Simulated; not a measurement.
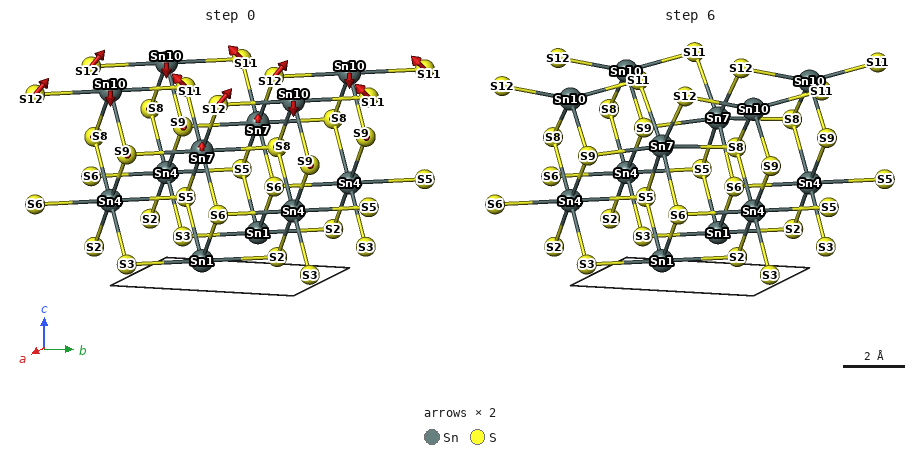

The structure of a slab of composition SnS$_{2}$ (cut from the P-3m1 phase) before (left) and after (right) a constrained relaxation, at one scale. The red arrows give the displacements, magnified 2 times.

The picture is a ball-and-stick view of the cell of the calculation, outlined in the plane, without the vacuum, seen slightly off an axis.

Case: clean slab, lower half held. The slab is the (1 1 0) face of SnS2. 6 atoms are held fixed.

Method: DFT PBE+D3(BJ), scalar-relativistic, plane waves, PAW.

The input:
```yaml
crystal:
  lattice:
    - [5.799921036, 0.0, 0.0]
    - [0.0, 6.356178685, 0.0]
    - [0.0, 0.0, 22.5046122122]
  atoms:
    - { symbol: Sn, position: [0.0, 0.5, 0.377700354] }
    - { symbol: S, position: [0.7451440818, 0.8333333333, 0.377700354] }
    - { symbol: S, position: [0.2548559182, 0.1666666667, 0.377700354] }
    - { symbol: Sn, position: [0.0, 0.0, 0.4592334513] }
    - { symbol: S, position: [0.7451440818, 0.3333333333, 0.4592334513] }
    - { symbol: S, position: [0.2548559182, 0.6666666667, 0.4592334513] }
    - { symbol: Sn, position: [0.0, 0.5, 0.5407665487] }
    - { symbol: S, position: [0.7451440818, 0.8333333333, 0.5407665487] }
    - { symbol: S, position: [0.2548559182, 0.1666666667, 0.5407665487] }
    - { symbol: Sn, position: [0.0, 0.0, 0.622299646] }
    - { symbol: S, position: [0.7451440818, 0.3333333333, 0.622299646] }
    - { symbol: S, position: [0.2548559182, 0.6666666667, 0.622299646] }
basis:
  ecutwfc: 420
kpoints:
  mp_grid: { grid: [5, 4, 1] }
hamiltonian:
  xc: pbe
  dispersion: d3bj
scf:
  occupations: { method: gaussian, width: 0.05 }
output:
  forces: true
  eigenvalues: true
  write_density: true
  write_potential: true
  elf: true
  volumetric_format: npy
relax:
  adjacent_minimum: "off"
  f_tol: 0.03
  max_steps: 70
  constraints: [{ sites: [0, 1, 2, 3, 4, 5] }]
efield:
  axis: 3
  dipole_correction: true
  ramp_width: 0.04
```

Launched with:
```bash
dft run input.yaml --threads 4 --pin off --max-ram 10240MiB --backend cpu --events-out ev --progress --plain --runs-dir out
```

What changed between the two?

Answer. Over 5 accepted moves (6 points after the start) the energy falls by 0.648 eV per cell of the calculation. Largest force component left free by the constraints: 1.6 eV/Å at the start, 0.021 eV/Å at the end. 1 step only repeated the SCF at the same geometry. The largest moves, 0.38 Å, are those of S11 and S12. S12 goes at 47° to the normal (+c side). Largest moves by element: S 0.38 Å, Sn 0.27 Å. The lattice vectors keep their values. Some distances before and after: Sn10–S11 2.583 → 2.380 Å, S5–Sn7 2.583 → 2.700 Å, S8–Sn10 2.583 → 2.486 Å, Sn4–S8 2.583 → 2.636 Å. Among the angles between lasting bonds that change: S11–Sn10–S12 180.0° → 154.4°, S8–Sn10–S9 89.5° → 100.8°, S8–Sn10–S11 90.5° → 100.5°. The run took 2.3 min on 4 threads of Arm Neoverse V1, with other jobs on the host, peak memory 1.6 GiB.
